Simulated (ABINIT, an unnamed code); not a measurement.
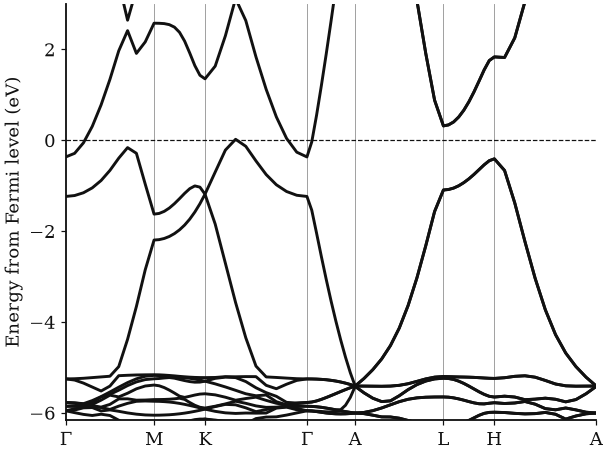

Band structure. Energies are counted from the Fermi level. The path runs straight from each named point to the next.

> Which of these calculations gave it?
A. hcp Hg, space group P6_3/mmc, 2 atoms in the cell (a = 3.462 Å, c = 5.488 Å (hexagonal axes)); PBEsol
B. YCl, space group R-3m, 4 atoms in the primitive cell (a = 3.752 Å, c = 27.525 Å (hexagonal axes)); LDA
C. FeO, space group I4/mmm (No. 139), 2 atoms in the primitive cell (a = 3.204 Å, c = 4.167 Å (tetragonal axes)); PBEsol

A. A metal: bands cross the Fermi level along this path. At M the nearest levels lie 1.63 eV below and 2.58 eV above the Fermi level. A hexagonal (primitive) lattice: the path Γ–M–K–Γ–A–L–H–A runs through the special points of its Brillouin zone.

Method: PBEsol, all-electron LAPW, no spin polarisation, no spin-orbit coupling, 9×9×5 k mesh, Fermi-Dirac smearing of 0.05 eV (unnamed code).

Spin-orbit coupling is left out, which matters for Hg. Bands are joined in order of energy, so crossings between the computed points show as kinks or gaps.

Wall time of the runs: PBEsol band structure in the unnamed code (2 runs, 2 atoms), 18 to 33 s each on 1 to 2 threads. They ran on Arm Neoverse V2. Each time covers all that its run computed. The hosts were shared with other jobs. The unnamed code was a development build.
